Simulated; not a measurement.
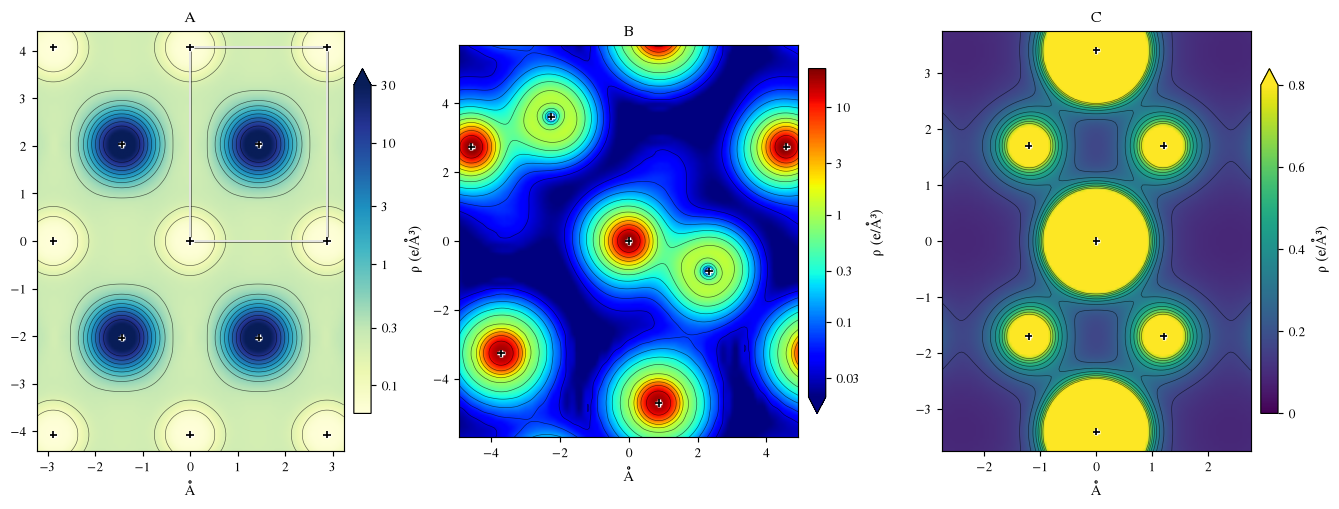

The valence pseudo-density of 3 systems, each on a plane through atoms (crosses mark nuclei in the plane).

Level of theory: DFT PBEsol, plane waves, PAW.

System 1: ZrH₂, the (011) plane of the conventional cell. Space group Fm-3m; a structure from a database of computed crystals, not necessarily the ambient phase.

```xyz
12
Lattice="4.8185 0.0000 0.0000 0.0000 4.8185 0.0000 0.0000 0.0000 4.8185" Properties=species:S:1:pos:R:3 pbc="T T T"
Zr    0.0000    0.0000    0.0000
Zr    2.4092    2.4092    0.0000
Zr    2.4092    0.0000    2.4092
Zr    0.0000    2.4092    2.4092
H     3.6138    1.2046    1.2046
H     1.2046    3.6138    1.2046
H     1.2046    1.2046    3.6138
H     3.6138    3.6138    3.6138
H     1.2046    1.2046    1.2046
H     3.6138    3.6138    1.2046
H     3.6138    1.2046    3.6138
H     1.2046    3.6138    3.6138
```

System 2: AlNi, the (110) plane of the conventional cell. Space group Pm-3m; computed pressure about −3 GPa in this cell; the program warned that a starting moment wasn't kept; spin-polarised, but the moments vanished.

```cif
data_structure
_symmetry_space_group_name_H-M 'P 1'
_symmetry_Int_Tables_number 1
_cell_length_a 2.8810
_cell_length_b 2.8810
_cell_length_c 2.8810
_cell_angle_alpha 90.000
_cell_angle_beta 90.000
_cell_angle_gamma 90.000
_cell_volume 23.91
loop_
_atom_site_label
_atom_site_type_symbol
_atom_site_fract_x
_atom_site_fract_y
_atom_site_fract_z
_atom_site_occupancy
Al1 Al 0.00000 0.00000 0.00000 1
Ni1 Ni 0.50000 0.50000 0.50000 1
```

System 3: SbSI, the (001) plane of the conventional cell. Space group Pna2₁; a structure from a database of computed crystals, not necessarily the ambient phase.

```
Sb S I
1.0
     9.15055    0.00000    0.00000
     0.00000   10.70290    0.00000
     0.00000    0.00000    4.14322
Sb S I
4 4 4
Direct
  0.60438 0.37782 0.28102
  0.39562 0.62218 0.78102
  0.89562 0.87782 0.78102
  0.10438 0.12218 0.28102
  0.35002 0.45980 0.26733
  0.64998 0.54020 0.76733
  0.14998 0.95980 0.76733
  0.85002 0.04020 0.26733
  0.00985 0.68223 0.26096
  0.99015 0.31777 0.76096
  0.49015 0.18223 0.76096
  0.50985 0.81777 0.26096
```

**Match each panel to its system.**

Panel A is system 2, AlNi: the plane holds Al and Ni. Al–Ni (2.50 Å): ρ at the midpoint is about 0.3 e/Å³. Panel B is system 3, SbSI: the plane holds Sb, S and I. Sb–S (2.49 Å): ρ at the midpoint is about 0.55 e/Å³. Panel C is system 1, ZrH₂: the plane holds Zr and H. Zr–H (2.09 Å): the density is about 0.49 e/Å³ at the midpoint.

Cost: 3 timed runs behind this (inputs of 2 to 12 atoms) needed 1.9 s to 2.5 min of wall time each, on one thread of various Arm Neoverse and Intel Xeon processors. The hosts were shared, and the program was a development build.
